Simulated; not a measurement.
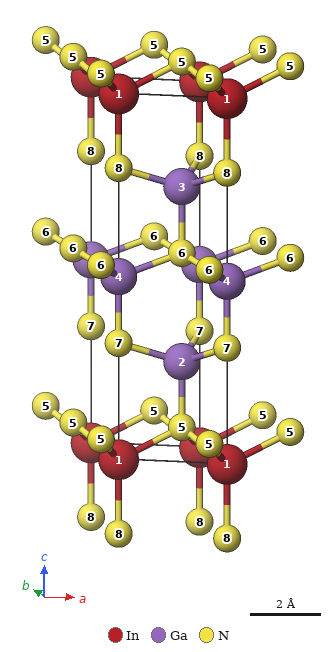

This is solid InGa₃N₄ (set up in P3m1). The picture is a ball-and-stick view of the cell of the calculation, seen slightly off an axis.

Level of theory: DFT PBEsol, scalar-relativistic, plane waves, PAW. Settings: plane-wave cutoff 420 eV; k-point mesh 12 × 12 × 4; occupations gaussian. Smearing widths differ between the runs. Spin polarisation is switched on in some of the runs only.

Now this is done to it. Every indium atom is replaced by vanadium, which gives VGa3N4. Cell and atoms are relaxed again (to zero pressure within 0.1 GPa, forces under 0.01 eV/Å).

Input file:
```yaml
crystal:
  lattice:
    - [3.1843344482, 0.0, 0.0]
    - [-1.5921672241, 2.7577145263, 0.0]
    - [0.0, 0.0, 10.3981016925]
  atoms:
    - { symbol: V, position: [0.0, 0.0, 1.0009375743], spin: 1.42 }
    - { symbol: Ga, position: [0.6666666667, 0.3333333333, 0.2503577795] }
    - { symbol: Ga, position: [0.6666666667, 0.3333333333, 0.749591983] }
    - { symbol: Ga, position: [0.0, 0.0, 0.5000763629] }
    - { symbol: "N", position: [0.6666666667, 0.3333333333, 0.0608479225] }
    - { symbol: "N", position: [0.6666666667, 0.3333333333, 0.559724624] }
    - { symbol: "N", position: [0.0, 0.0, 0.3104393807] }
    - { symbol: "N", position: [0.0, 0.0, 0.8098253731] }
basis:
  ecutwfc: 420
kpoints:
  mp_grid: { grid: [12, 12, 4] }
hamiltonian:
  xc: pbesol
scf:
  occupations: { method: gaussian, width: 0.1 }
output:
  forces: true
  stress: true
  eigenvalues: true
  populations: true
magnetization:
  spin_polarized: true
relax:
  adjacent_minimum: "off"
  f_tol: 0.01
  max_steps: 60
  cell: { stress_tol: 0.1 }
```

Run as
```bash
dft run input.yaml --threads 2 --pin off --max-ram 5120MiB --backend cpu --events-out ev --progress --plain --runs-dir out
```

What does the calculation give for the changed structure?

The volume per atom goes from 12.36 to 11.39 Å³. The absolute magnetisation per cell goes from 0.00 to 2.07 μB (net moment 0.00 and 1.88 μB). The gap on the k-mesh of 0.68 eV closes: the variant is metallic. Cell: a = b 3.264 → 3.179 Å (−2.6 %), c 10.713 → 10.409 Å (−2.8 %). Volume −7.8 %. The space group stays P3m1 (No. 156).

Drawn alike, the variant:

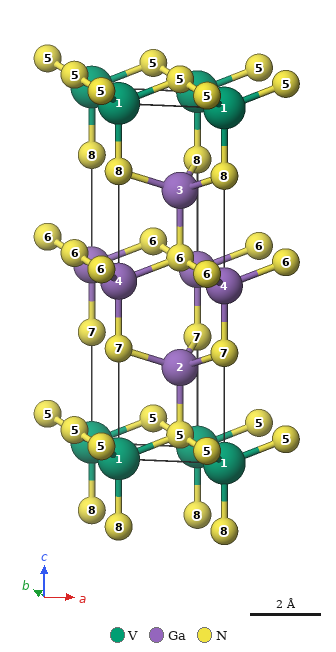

One of the runs behind this, the PBEsol cell relaxation (8 atoms in its input), took 3 min of wall time on 2 threads of AMD EPYC 7R43 (Zen 3), with a peak memory of 0.73 GiB. The host was shared, so the time is rough. The program was a development build.
